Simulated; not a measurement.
CdTe (space group P6_3mc, No. 186): coordinates from a relaxation with DFT, r2SCAN+rVV10, plane waves, PAW.

Space group P6_3mc (No. 186). a = 4.603 Å, b = 4.603 Å, c = 7.552 Å, α = 90.00°, β = 90.00°, γ = 120.00°

| atom | site | symmetry | x | y | z |
| --- | --- | --- | --- | --- | --- |
| Cd | 2b | 3m. | 0.3333 | 0.6667 | 0.0004 |
| Te | 2b | 3m. | 0.3333 | 0.6667 | 0.3746 |

Describe how the polyhedra about Cd are linked (bonds: Cd–Te below 3.2 Å).

Cd: CdTe4 tetrahedron, sharing corners with twelve neighbours.

They form a three-dimensional framework of corner-sharing tetrahedra.

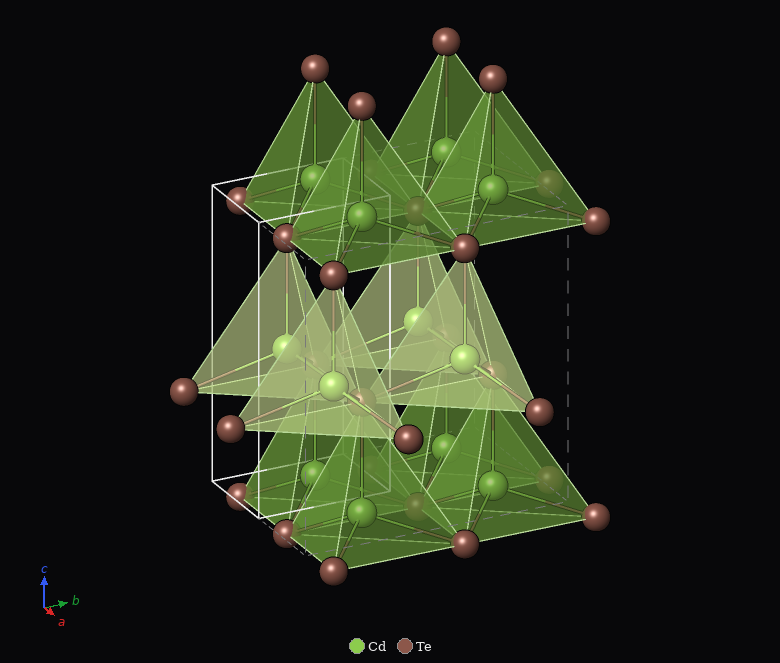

Polyhedra are drawn about Cd (bonds: Cd–Te below 3.2 Å); other atoms are plain spheres.

The r2SCAN+rVV10 relaxation behind this (4 atoms in its input) took 43 s of wall time on 2 threads of AMD EPYC 7R13 (Zen 3), with a peak memory of 1.1 GiB. The host was shared, so the time is rough. The program was a development build.
